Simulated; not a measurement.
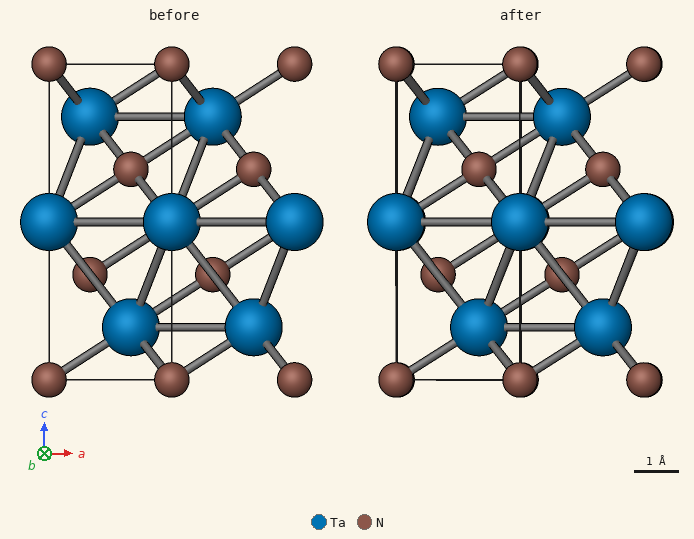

The structure of a crystal of TaN (set up in Immm) before (left) and after (right) a relaxation, at one scale.

The picture is a ball-and-stick view of the reduced cell, repeated 2 × 1 × 1 with one cell outlined, seen along the b axis. Lengths and directions refer to the drawn axes.

Case: film's bulk on the substrate's plane, third vector and atoms relaxed.

These are results of an electronic-structure code, DFT PBE, scalar-relativistic, plane waves, PAW, not measurements.

Input file:
```yaml
crystal:
  lattice:
    - [5.0976115218, 0.0, 0.0]
    - [0.0, 7.2091113498, 0.0]
    - [-2.5488057609, 0.0, 1.6772904036]
  atoms:
    - { symbol: Ta, position: [0.3333333333, 0.1666666667, 0.0] }
    - { symbol: Ta, position: [0.6666666667, 0.8333333333, 0.0] }
    - { symbol: Ta, position: [0.0, 0.5, 0.0] }
    - { symbol: "N", position: [0.0, 0.0, 0.0] }
    - { symbol: "N", position: [0.3333333333, 0.6666666667, 0.0] }
    - { symbol: "N", position: [0.6666666667, 0.3333333333, 0.0] }
basis:
  ecutwfc: 420
kpoints:
  mp_grid: { grid: [7, 5, 20] }
hamiltonian:
  xc: pbe
scf:
  occupations: { method: gaussian, width: 0.1 }
output:
  forces: true
  stress: true
  eigenvalues: true
relax:
  adjacent_minimum: "off"
  f_tol: 0.01
  max_steps: 50
  cell: { fix: [a, b, gamma], stress_tol: 0.1 }
```

Launched with:
```bash
dft run input.yaml --threads 4 --pin off --max-ram 10240MiB --backend cpu --events-out ev --progress --plain --runs-dir out
```

> Summarise the run.

The atoms keep their places relative to the cell (all moves are under 0.005 Å). The volume changes by +1.8 %, with a 3.051 → 3.069 Å (+0.6 %), b 3.051 → 3.067 Å (+0.5 %), c unchanged at 7.209 Å, γ 113.3° → 112.4°. Among the contacts that change: Ta1–Ta1 3.355 → 3.416 Å, Ta1–N4 2.231 → 2.254 Å, Ta1–Ta1 (another image) 3.051 → 3.067 Å. The space group, which depends on the tolerance, stays Immm (No. 71). After 4 accepted moves (6 points after the start) the energy has fallen by 2.7 meV per atom. All forces vanish by symmetry, so only the cell relaxes. Pressure: 21.97 GPa at the start and 16.05 GPa at the end. At 2 points the geometry stayed and the basis and grid were re-selected for the new cell (energy shift of 0.6 meV per atom at most each time). The run took 60 s on 4 threads of Arm Neoverse V2, with other jobs on the host, peak memory 0.82 GiB.
